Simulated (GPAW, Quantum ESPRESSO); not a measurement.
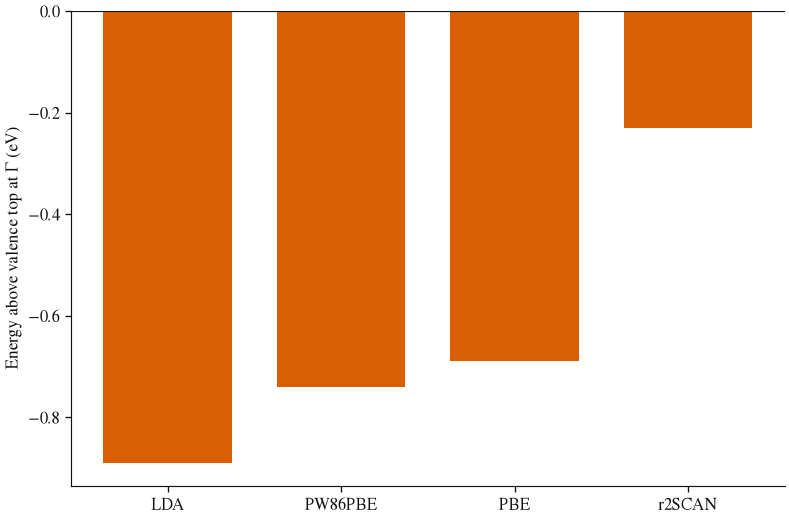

Lowest conduction level at Γ, counted from the valence-band top at Γ, by several methods on one cell of zincblende HgTe, space group F-43m (No. 216), 2 atoms in the primitive cell; cubic a = 6.429 Å. All runs are without spin-orbit coupling and carry no moments. A negative value at Γ means that the s-like level, then filled, lies under the p-like triplet: the bands are inverted and there is no gap.

How do the methods rank at Γ?

From low to high: LDA −0.89, PW86PBE −0.74, PBE −0.69, r2SCAN −0.23 eV.

```csv
method,program,Γ (eV)
LDA,Quantum ESPRESSO,−0.89
PW86PBE,Quantum ESPRESSO,−0.74
PBE,Quantum ESPRESSO,−0.69
r2SCAN,GPAW,−0.23
```

Settings. LDA: PseudoDojo 0.4.1 SR LDA standard, 7×7×7 k mesh, 1088 eV cutoff, Fermi-Dirac smearing of 0.05 eV (Quantum ESPRESSO 7.5). PW86PBE: PseudoDojo 0.4.1 SR PBE standard, 7×7×7 k mesh, 1088 eV cutoff, Fermi-Dirac smearing of 0.05 eV (Quantum ESPRESSO). PBE: PBE with D3(BJ) dispersion, PseudoDojo 0.4.1 SR PBE standard, 7×7×7 k mesh, 1088 eV cutoff, Fermi-Dirac smearing of 0.05 eV (Quantum ESPRESSO). r2SCAN: GPAW PAW data sets (gpaw-data 1.2.1), 5×5×5 k mesh, 510 eV cutoff, Fermi-Dirac smearing of 0.01 eV (GPAW 26.7.0).

These are four of the 22 methods that were run on this cell. Runs that lie over 0.07 eV from the median of the programs for their method weren't drawn. The runs come from different programs and meshes, which adds differences of its own. Spin-orbit coupling is left out, which matters for Hg and Te. PW86PBE: the potentials were made for another functional. r2SCAN: the k mesh is coarse. r2SCAN: the PAW data sets were made with another functional.

Wall times with 2 atoms in the input: PW86PBE single point in Quantum ESPRESSO, 54 s; LDA single point in Quantum ESPRESSO, 55 s; PBE+D3(BJ) single point in Quantum ESPRESSO, 60 s. They ran on one thread of various Arm Neoverse and Intel Xeon processors. The times give a sense of scale, and aren't a controlled comparison. The hosts were shared with other jobs, which can slow a run.
